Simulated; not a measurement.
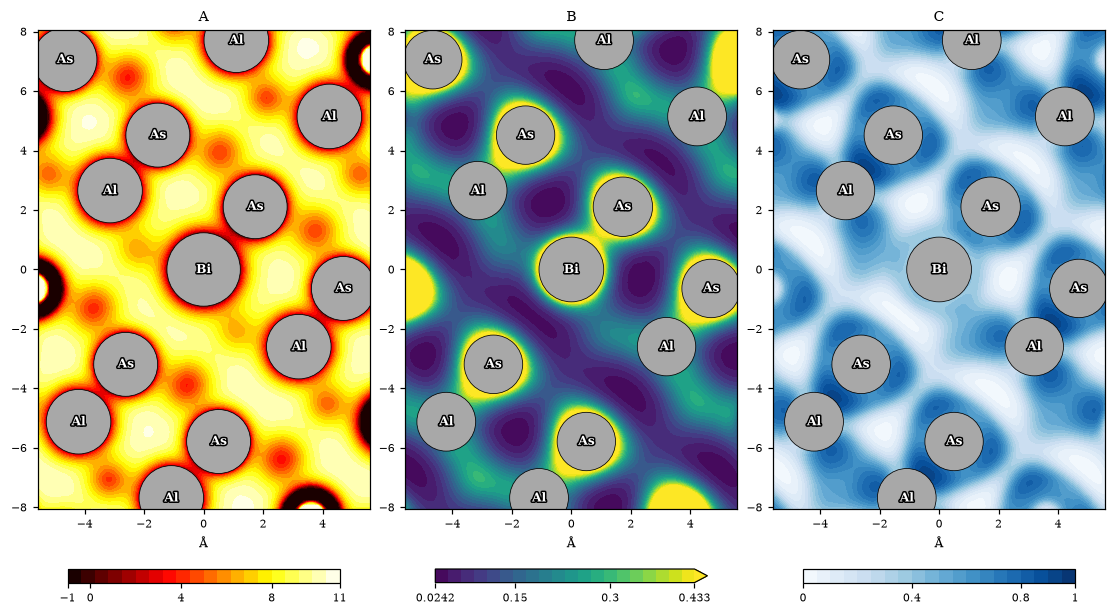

Al23BiAs24 (cell charge +2, with a compensating background) (cell with a defect): 3 fields on the (101̄) plane of the calculation cell, with unlabelled colour scales. Grey discs cover the atomic cores.

All numbers below come from DFT PBE, scalar-relativistic, plane waves, PAW.

Question: Match the panels to the quantities (electron localisation function, electrostatic potential energy of an electron and valence pseudo-density).

Answer: Panel A: electrostatic potential energy of an electron (low next to the atoms, rising into the space between them). Panel B: valence pseudo-density. Panel C: electron localisation function. From the grid: Al–As (2.46 Å): ρ is about 0.47 e/Å³ halfway; the ELF peaks at about 0.95 between the atoms (localised, covalent bonding). Bi–As (2.73 Å): ρ at the midpoint is about 0.41 e/Å³; the ELF peaks at about 0.65 in the valence shell of As, 1.2 Å from its nucleus, and is about 0.60 at the midpoint.

A run of the PBE relaxation behind this (48 atoms in its input) took 2.8 min (wall time) on 4 threads of Arm Neoverse V1, with a peak memory of 3 GiB. The host was shared, and the program was a development build.
